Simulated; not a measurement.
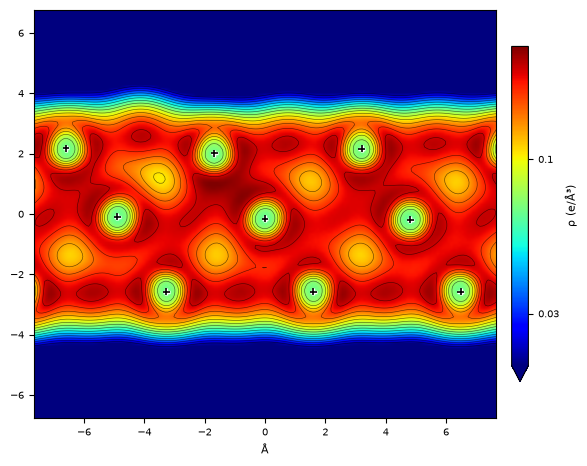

The valence electron density on a plane through atoms (crosses mark nuclei in the plane).

Method: DFT PBE+D3(BJ), scalar-relativistic, plane waves, PAW.

Candidates:
A. InAs (slab), a = 8.64 Å, b = 8.64 Å, c = 22.41 Å, α = 90.00°, β = 90.00°, γ = 120.00°. 
B. Al (slab), a = 8.45 Å, b = 8.45 Å, c = 26.57 Å, α = 90.00°, β = 90.00°, γ = 120.00°. Not relaxed (largest force component 0.5 eV/Å); computed without spin polarisation.
C. In₄As₄C₂F₃ (slab), a = 8.64 Å, b = 8.64 Å, c = 22.41 Å, α = 90.00°, β = 90.00°, γ = 120.00°. 

### Which system is this?

Candidate B: Al on the (110) plane of the calculation cell, a cut from vacuum to vacuum, which holds Al. Al–Al (2.75 Å): the density is about 0.23 e/Å³ at the midpoint. Al–Al (2.84 Å): ρ is about 0.2 e/Å³ halfway.

Cost: 3 timed runs behind this (PBE+D3(BJ) single point; inputs of 16 to 27 atoms) took 11 to 31 s of wall time each, on 4 threads of Intel Xeon 6975P-C (Granite Rapids). The hosts were shared, so the times are rough. The program was a development build.
